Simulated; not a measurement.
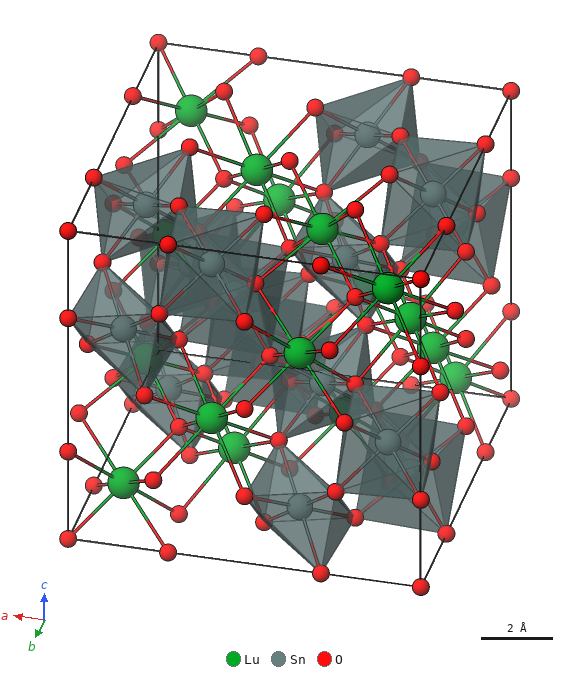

An orthographic polyhedral view of the structure, from a general direction. The parallelepiped is the conventional unit cell. Some neighbours outside the box are added.

The composition is Lu2Sn2O7.

What does the coordination shell of Lu look like?

Each Lu has eight O in a distorted cubic arrangement at about 2.2 to 2.4 Å.

In how many dimensions do the bonds extend?

The bonds build a three-dimensional framework.

How do the coordination polyhedra connect to each other, and what are they?

The polyhedra are SnO6 octahedra; they share corners.

Origin of the cell: a structure listed in the Materials Project. Earlier steps of the study may have refined or changed the cell and positions. It was run through an electronic-structure code as a DFT input.

Timing: a run of the calculation behind this (22 atoms in its input) took 75 s of wall time on one thread of Arm Neoverse V2. The host was shared with other jobs. The program was a development build.
